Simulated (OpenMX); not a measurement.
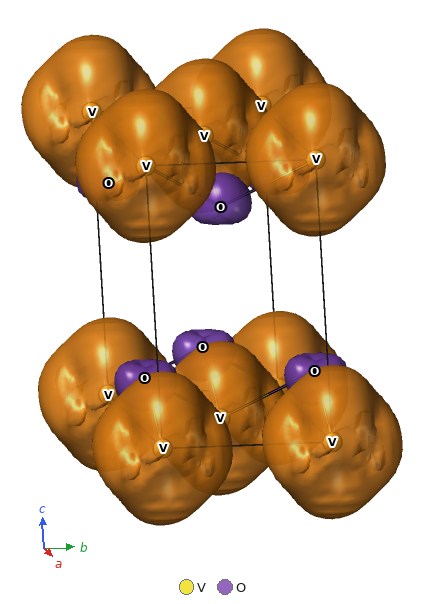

The picture shows: VO₂. Isosurfaces of the magnetisation density (up minus down) at +0.02 (orange) and −0.02 e/Å³ (purple), seen slightly off an axis. Sticks mark near contacts.

Space group C2/m; a structure from a database of computed crystals, not necessarily the ambient phase; not relaxed (largest force 0.7 eV/Å); computed pressure about −17 GPa in this cell; spin-polarised.

Theory: Kohn-Sham DFT of a periodic cell, LDA, OpenMX 2013 LDA set (OpenMX).

In a pseudopotential calculation such maps are meaningful between the atoms, not at the nuclei.

**Which atoms carry the moments, and with what signs?**

The spin density sits on V: +1.1 μB (×2) in one cell of 6 atoms, with smaller moments on other sites: O (up to −0.05 μB): parallel moments, as they must be, since the calculation's own cell holds one magnetic site. The cell of the calculation (3 atoms) carries 1.0 μB of net spin moment.

Run time: a run of the LDA band structure behind this (3 atoms in its input) took 4.1 min (wall time) on one thread of Arm Neoverse V1. The command was `openmx VO2.dat -nt 1 > VO2.std`. The host was shared with other jobs, which can slow a run.
